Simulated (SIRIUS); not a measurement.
System: TaN, space group P-6m2 (No. 187).

The given structure:
```yaml
crystal:
  lattice:
    - [2.93800, 0.00000, 0.00000]
    - [-1.46900, 2.54438, 0.00000]
    - [0.00000, 0.00000, 2.88300]
  atoms:
    - { symbol: Ta, position: [0.00000, 0.00000, 0.50000] }
    - { symbol: N, position: [0.66667, 0.33333, 0.00000] }
```

How it was computed, with SIRIUS 7.10.0: plane-wave DFT, no spin polarisation; energies at scaled volumes of the given cell, shape and fractions fixed, counted from the fit's minimum, third-order Birch-Murnaghan fit. Level: PBEsol.

```json
{"setting": "k mesh", "value": "10×10×9"}
{"setting": "occupations", "value": "Fermi–Dirac"}
{"setting": "smearing width", "value": "0.05 eV"}
{"setting": "potentials", "value": "dojo sr pbesol 0.4.1 standard"}
{"setting": "wave cutoff", "value": "1152 eV"}
{"setting": "density cutoff", "value": "4606 eV"}
```

What does the calculation give for the energy and pressure against volume? The volume takes the values 10.13, 10.34, 10.56, 10.78, 10.99, 11.21, 11.42 Å³/atom.

A third-order Birch–Murnaghan fit gives V0 = 10.62 Å³/atom, B0 = 361 GPa and B′ = 4.3. The energy is 27.67 meV/atom at volume 10.13 Å³/atom and 60.17 meV/atom at 11.42 Å³/atom; the lowest computed point is at volume 10.56 Å³/atom (0.37 meV/atom). The pressure falls from 18.86 GPa at volume 10.13 Å³/atom to −22.50 GPa at 11.42 Å³/atom, and changes sign near 10.62 Å³/atom.

```csv
volume (Å³/atom),energy (meV/atom),pressure (GPa)
10.13,27.67,18.86
10.34,8.36,9.99
10.56,0.37,2.02
10.78,2.54,-5.14
10.99,13.84,-11.56
11.21,33.33,-17.33
11.42,60.17,-22.50
```

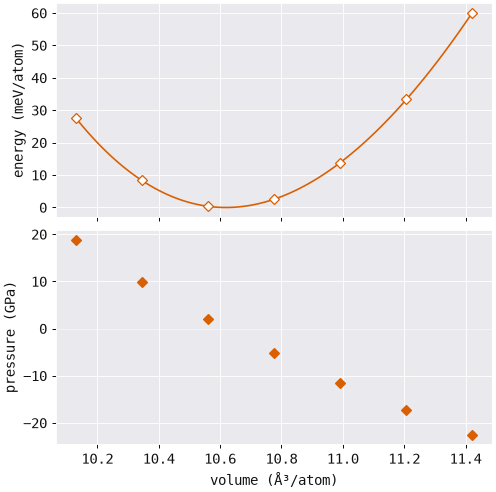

Limits of the calculation: the atomic fractions, and in a volume scan the shape, are frozen while scaling, which makes layered, chain and framework solids too stiff.

Run time: the PBEsol equation of state behind this (2 atoms in its input) took 5.8 min of wall time on one thread of Arm Neoverse V1. The host was shared with other jobs.
